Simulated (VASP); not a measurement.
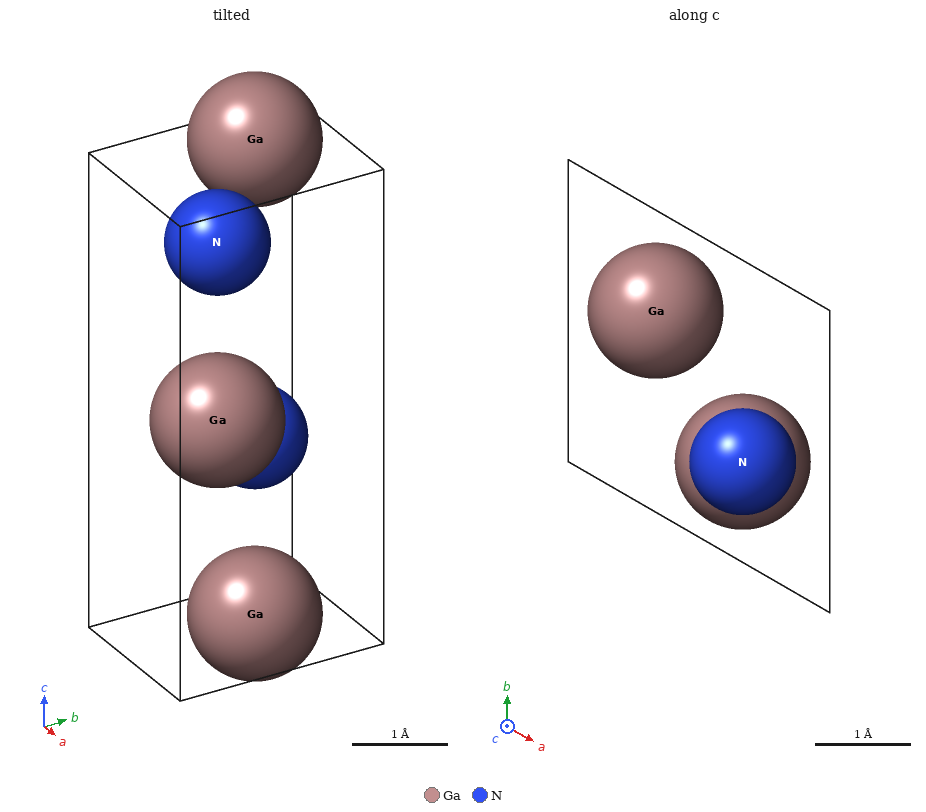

GaN, wurtzite, space group P6₃mc (No. 186), a = 3.180 Å, b = 3.180 Å, c = 5.166 Å, α = 90.00°, β = 90.00°, γ = 120.00°. A spheres-only rendering, viewed slightly off an axis and along the c axis. Thin lines show the conventional unit cell, with boundary atoms drawn in all their periodic places. This one geometry was run with four functionals. The cell is a structure as deposited in the Crystallography Open Database.

Alike in all runs: VASP 6.6.1; cutoff 520 eV; k mesh 8 × 8 × 5 on the run's cell of 4 atoms; occupations fermi-dirac, width 0.02 eV; no spin polarisation; no spin-orbit coupling. LDA runs use LDA potentials, the others PBE ones.

```tsv
level	pressure (GPa)	gap (eV)
LDA	?	?
PBE	7.3	1.97
PBEsol	0.8	1.93
r2SCAN	2.2	2.38
```

Question: What does LDA give?

Answer: Pressure -3.5 GPa; gap 1.99 eV. That is the lowest pressure of all.

Question: Order the levels by the equilibrium volume that these pressures point to, smallest first.

Answer: LDA (-3.5 GPa), PBEsol (0.8 GPa), r2SCAN (2.2 GPa), PBE (7.3 GPa). A higher pressure at one volume points to a larger equilibrium volume, as long as the bulk moduli are alike; rows a few tenths of a GPa apart can't be told apart.

Gaps are the least found on the k-mesh, which misses some points of high symmetry; where the band edges lie there, the true gap is smaller, at times by an eV.

Caveat: rows whose functional differs from that of their potentials carry a shift in pressure and volume, which can reorder them; semilocal functionals give gaps below the measured ones.

Wall time of the runs with 4 atoms in the input: PBE single point, 6.9 s; LDA single point, 7.2 s; r2SCAN single point, 43 s. They ran on 4 MPI ranks of AMD EPYC 9R45 (Zen 5). Launch command: `mpirun -np 4 vasp_std > vasp.out`. This isn't a like-for-like benchmark. The hosts were shared, so the times are rough.
